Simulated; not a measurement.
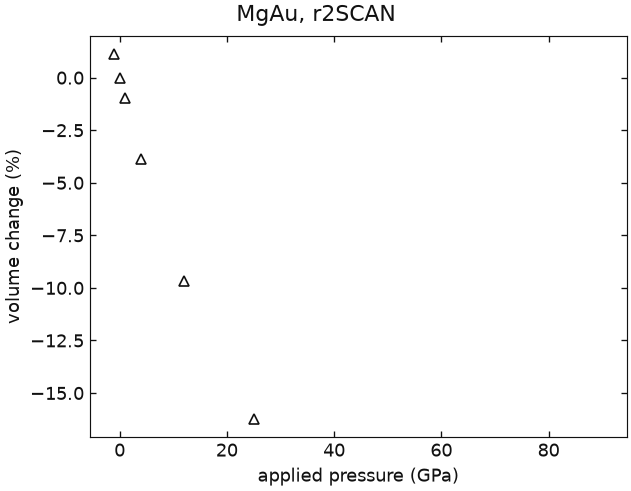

Plotted: volume change against applied pressure for MgAu, space group Pm-3m (No. 221).

Cell as given: a = 3.272 Å, b = 3.272 Å, c = 3.272 Å, α = 90.00°, β = 90.00°, γ = 90.00°; 2 atoms.

How it was computed, with an electronic-structure code: volume, enthalpy and cell of a crystal along a series of hydrostatic pressures at zero temperature, keeping its symmetry; changes are against the given cell; the k mesh follows the cell and the gap; plane waves with PAW datasets, Γ-centred k mesh. Level: r2SCAN, no spin polarisation.

wave cutoff 500 eV; occupations Gaussian; k mesh at zero pressure 14×14×14; smearing width at zero pressure 0.1 eV.

The points at applied pressure 50 GPa and 90 GPa are left out of the plot. What values does the calculation give there?

```tsv
applied pressure (GPa)	volume change (%)
50	-24.30
90	-32.09
```

Limits of the calculation: far from the equilibrium volume.

Time and hardware: 8 timed runs behind this (inputs of 2 atoms) took 18 to 40 s of wall time each (median 33 s), on one thread of Arm Neoverse V1. For example: r2SCAN cell relaxation, 36 s. The hosts were shared, and the program was a development build.
